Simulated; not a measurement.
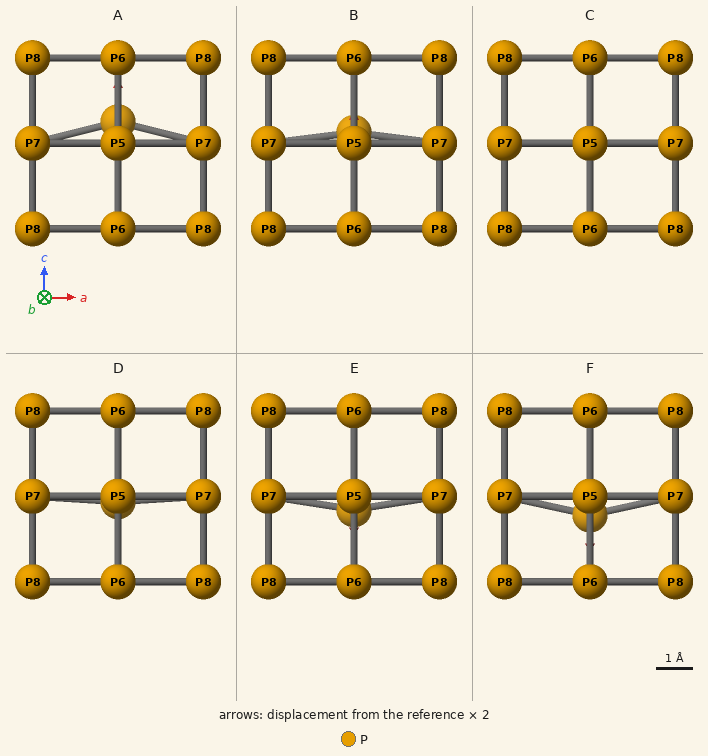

Frames of a one-coordinate scan of crystalline P (Pm-3m). Style: ball-and-stick. Shown: the cell of the calculation, along the b axis. Red arrows: displacements from the reference.

Method: DFT PBE+D3(BJ), scalar-relativistic, plane waves, PAW. (plane-wave cutoff 420 eV; k-point mesh 12 × 12 × 12; occupations gaussian; smearing width 0.15 eV; no spin polarisation). Energies (free energies at the smearing named) are counted from the relaxed crystal.

**What is being scanned?**

A P atom (one in each cell of 8 atoms) is moved towards the nearest copy of atom 2 (P) at 2.407 Å, all else fixed. In the frames the displacement is −0.60 Å (A), −0.30 Å (B), 0.00 Å (C), 0.15 Å (D), 0.375 Å (E), 0.525 Å (F). Their energies are 2.10 eV/cell, 0.25 eV/cell, 0.00 eV/cell, 0.05 eV/cell, 0.47 eV/cell, 1.34 eV/cell.

Time and hardware: 7 of the runs behind this (PBE+D3(BJ) single point; inputs of 8 atoms) took 28 to 44 s of wall time each (median 33 s), on one thread of Intel Xeon Platinum 8488C (Sapphire Rapids). The hosts were shared, and the program was a development build.
